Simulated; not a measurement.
InN

Input file:

```
crystal:
  lattice:
    - [3.533, 0.0, 0.0]
    - [-1.7665, 3.0596677516, 0.0]
    - [0.0, 0.0, 5.693]
  atoms:
    - { symbol: In, position: [0.3333333333, 0.6666666667, 0.0] }
    - { symbol: In, position: [0.6666666667, 0.3333333333, 0.5] }
    - { symbol: "N", position: [0.3333333333, 0.6666666667, 0.375] }
    - { symbol: "N", position: [0.6666666667, 0.3333333333, 0.875] }
kpoints:
  mp_grid: { grid: [8, 8, 4] }
  band_path:
    path:
      - [0.0, 0.0, 0.0]
      - [0.5, 0.0, 0.0]
      - [0.3333333333, 0.3333333333, 0.0]
      - [0.0, 0.0, 0.0]
      - [0.0, 0.0, 0.5]
      - [0.5, 0.0, 0.5]
      - [0.3333333333, 0.3333333333, 0.5]
      - [0.0, 0.0, 0.5]
      - [0.5, 0.0, 0.5]
    npoints: 5
scf:
  occupations: { method: fermi_dirac, width: 0.03 }
hamiltonian:
  xc: lda
  pseudopotentials: { kind: paw }
output:
  forces: true
  stress: true
  eigenvalues: true
  efg: { contact_densities: true }
  write_density: true
  write_potential: true
  elf: true
  volumetric_format: npy
```

Run with:

```sh
dft run input.yaml --threads 1 --pin off --max-ram 4096MiB --backend cpu --events-out ev --progress --plain --runs-dir out
```

Below, planes, directions and counts refer to the conventional cell (a = 3.53 Å, b = 3.53 Å, c = 5.69 Å, α = 90.00°, β = 90.00°, γ = 120.00°).

Space group P6₃mc; computed pressure about −3 GPa in this cell.

Method: DFT, LDA, PAW with the program's default frozen-core files, scalar-relativistic.

Core electrons are frozen (PAW), and the valence fields are smoothed inside the atomic spheres.

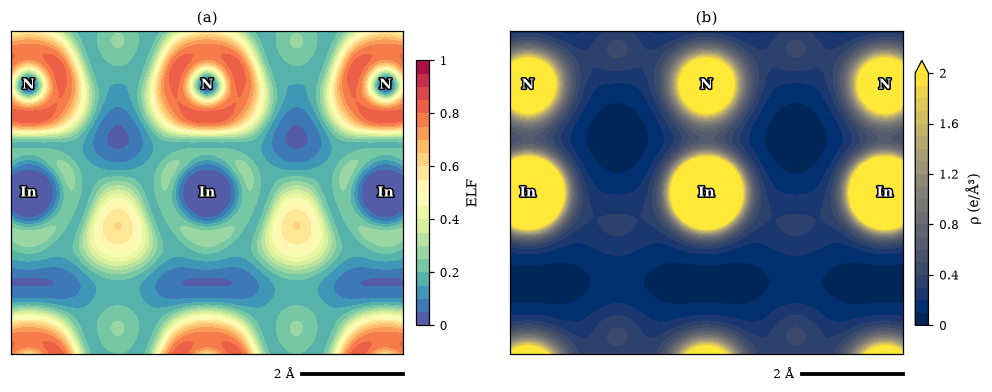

Figure 1. (a) electron localisation function; (b) valence electron density on the (010) plane of the conventional cell.

Question: What do the fields say about this system?

Answer: Atoms in the plane: In and N.
In–N (2.13 Å): the density is about 0.61 e/Å³ at the midpoint; the ELF peaks at about 0.85 in the valence shell of N, 0.6 Å from its nucleus, and is about 0.25 at the midpoint; no localised pair shows between them.
Between the atoms the lowest density in this plane is 0.05 e/Å³.

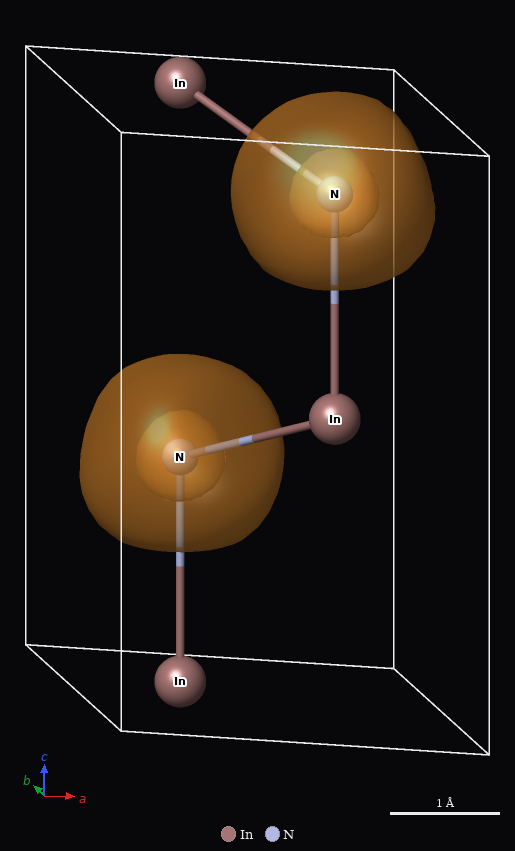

Figure 2. Isosurface of the ELF at 0.65 (orange), seen slightly off an axis. Core shells and regions of very low density are left out. Sticks mark near contacts.

Question: Identify the bonds, lone pairs and shells in this picture.

Answer: The surface consists of two regions wrapped around N (the valence shell of each), counted in one cell of 4 atoms. Regions shared between cells count once.

Timing: the run behind this (4 atoms in its input) took 8.9 s of wall time on one thread of Arm Neoverse V1, with a peak memory of 0.38 GiB. The host was shared, and the program was a development build.
